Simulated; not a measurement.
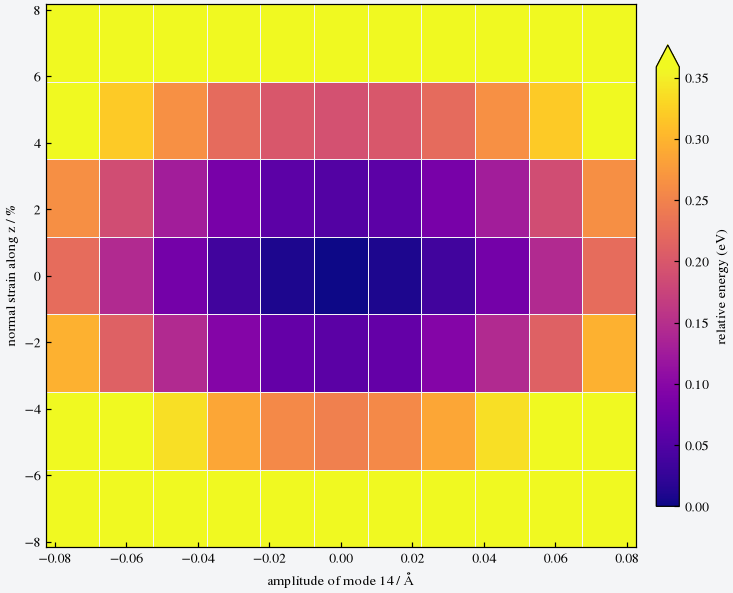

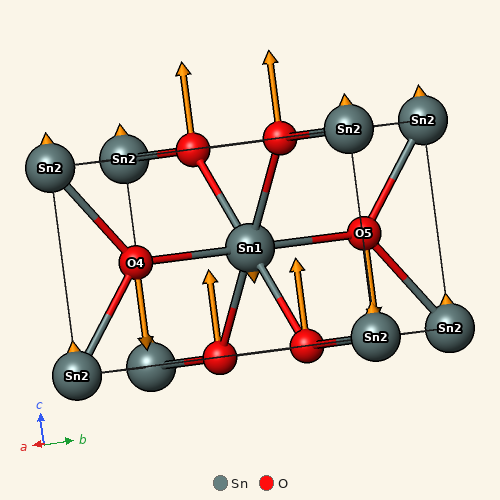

Energy landscape of SnO₂ (Pnnm, No. 58; 6 atoms in the cell). The energy is mapped over a normal mode and a strain (zone-centre modes of the 6-atom cell of this scan) (x along [1 0 0], y along [0 1 0], z along [0 0 1] of the conventional cell). First axis: amplitude of mode 14 (558 cm⁻¹), largest displacement in the unstrained cell. Second axis: normal strain along z. Nothing is relaxed (the pattern is fixed in fractional coordinates). Grid: 11 × 7 points; 42 points were computed and 35 follow by symmetry. Points are written as (first, second). Energies: eV per cell, counted from the lowest grid point. Theory: DFT LDA, scalar-relativistic, plane waves, PAW. Settings: cutoff 520 eV, k-mesh 6×6×8 in the order of the run's cell vectors, gaussian smearing 0.05 eV, no spin polarisation.

In the figure: one coloured cell a grid point, one colour for all values above the top of the scale. The second picture is the structure at the lowest point

Summarise what can be read from the map.

The lowest grid point is at (0.000 Å, 0.00 %). It is the only kind of minimum in the scanned range. The highest grid point, (−0.075 Å, −7.00 %), lies 0.86 eV above the lowest.

The values on the grid:

```
second ↓, first →  −0.075  −0.060  −0.045  −0.030  −0.015  0.000  0.015  0.030  0.045  0.060  0.075
             7.00    0.59    0.52    0.47    0.44    0.41   0.41   0.41   0.44   0.47   0.52   0.59
             4.67    0.39    0.32    0.26    0.22    0.20   0.19   0.20   0.22   0.26   0.32   0.39
             2.33    0.26    0.19    0.13    0.08    0.06   0.05   0.06   0.08   0.13   0.19   0.26
             0.00    0.23    0.14    0.08    0.04    0.01   0.00   0.01   0.04   0.08   0.14   0.23
            −2.33    0.30    0.21    0.14    0.10    0.07   0.06   0.07   0.10   0.14   0.21   0.30
            −4.67    0.50    0.41    0.34    0.29    0.26   0.25   0.26   0.29   0.34   0.41   0.50
            −7.00    0.86    0.76    0.69    0.63    0.60   0.59   0.60   0.63   0.69   0.76   0.86
```

The whole map (42 points run) took 8 min on 2 threads of Intel(R) Xeon(R) Platinum 8375C CPU @ 2.90GHz (Ice Lake), with other jobs on the host.

PAW datasets: the set soft_1.
